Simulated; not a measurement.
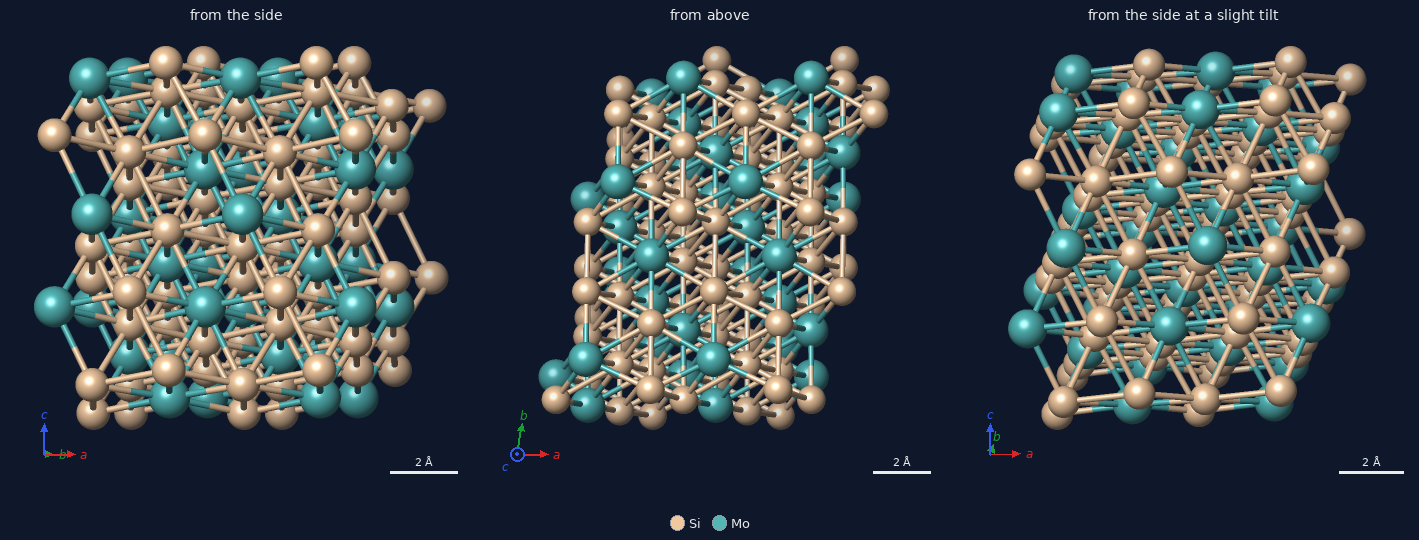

A ball-and-stick picture of a periodic slab, seen from the side, from above and from the side at a slight tilt. The surface normal points up in side views; the vacuum is left out. 2×2 cells are drawn in the plane, with atoms at the edges repeated.

The cell holds 16 Si, 8 Mo. The slab was cut from bulk Si2Mo (I4/mmm).

What height do the atoms span?

About 10 Å from the lowest to the highest atom.

What is the orientation of the surface?

(2 1 1).

The calculation used DFT PBEsol, scalar-relativistic, plane waves, PAW, with a basis cut at 420 eV, k-points on an 8×6×1 grid, Gaussian smearing of 0.1 eV, no spin polarisation.

What work functions does the calculation give?

4.54 eV on both faces.

The structure comes from a structure based on an entry of the Crystallography Open Database, from which, or from its relaxed cell, a slab was cut. The atoms were relaxed in a fixed cell with DFT PBEsol, scalar-relativistic, plane waves, PAW.

The PBEsol relaxation behind this (24 atoms in its input) took 5.8 min (wall time) on 2 threads of AMD EPYC 9R45 (Zen 5), with a peak memory of 2.3 GiB. The host was shared, and the program was a development build.
